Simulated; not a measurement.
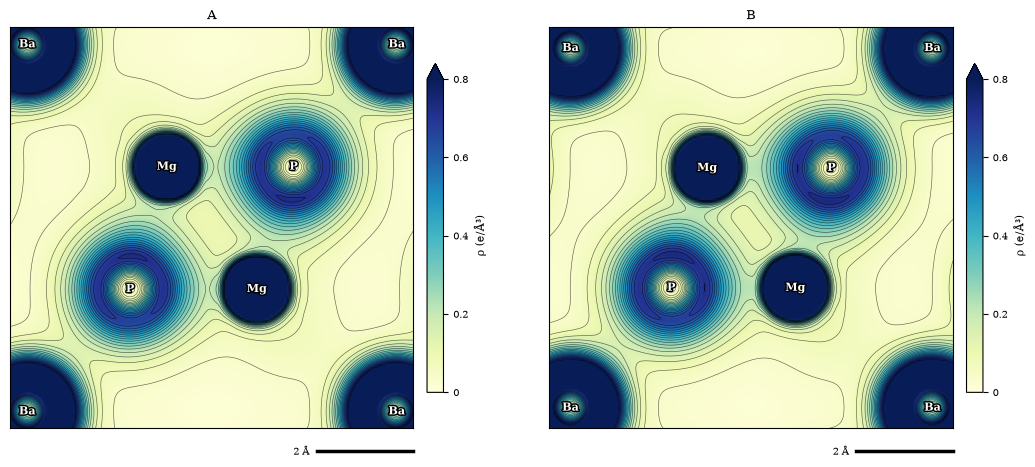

BaMg₂P₂. The valence electron density of two cells that differ in size, on the (110) plane of each (indices in the axes of the calculation cell), at one length scale and on one colour scale: A has 25.3 Å³ an atom and B 23.8.

The calculation used Kohn-Sham DFT of a periodic cell, PBE, built-in PAW.

The larger cell:

```cif
data_structure
_symmetry_space_group_name_H-M 'P 1'
_symmetry_Int_Tables_number 1
_cell_length_a 4.3743
_cell_length_b 4.3743
_cell_length_c 7.6267
_cell_angle_alpha 90.000
_cell_angle_beta 90.000
_cell_angle_gamma 120.000
_cell_volume 126.38
loop_
_atom_site_label
_atom_site_type_symbol
_atom_site_fract_x
_atom_site_fract_y
_atom_site_fract_z
_atom_site_occupancy
Ba1 Ba 0.00000 0.00000 0.00000 1
P1 P 0.33333 0.66667 0.27875 1
P2 P 0.66667 0.33333 0.72125 1
Mg1 Mg 0.33333 0.66667 0.62186 1
Mg2 Mg 0.66667 0.33333 0.37814 1
```

The smaller cell: a = 4.285 Å, b = 4.285 Å, c = 7.471 Å, α = 90.00°, β = 90.00°, γ = 120.00°.

> What does the compression do to the bonding and the properties?

From the larger cell to the smaller, Ba–P goes from 3.30 to 3.23 Å, and the density at its midpoint from 0.14 to 0.16 e/Å³; Mg–P goes from 2.62 to 2.56 Å, and the density at its midpoint from 0.29 to 0.31 e/Å³; the pressure goes from 0.1 to 3.8 GPa; the Kohn–Sham gap goes from 1.2 eV to 1.2 eV.

Run times: of two timed runs behind this (PBE single point; inputs of 5 atoms), the shorter took 3.6 s of wall time and the longer 4.1 s, on 2 threads of Arm Neoverse V1. Launch command: `dft run input.yaml --threads 2 --pin off --max-ram 5120MiB --backend cpu --events-out ev --progress --plain --runs-dir out`. The hosts were shared, and the program was a development build.
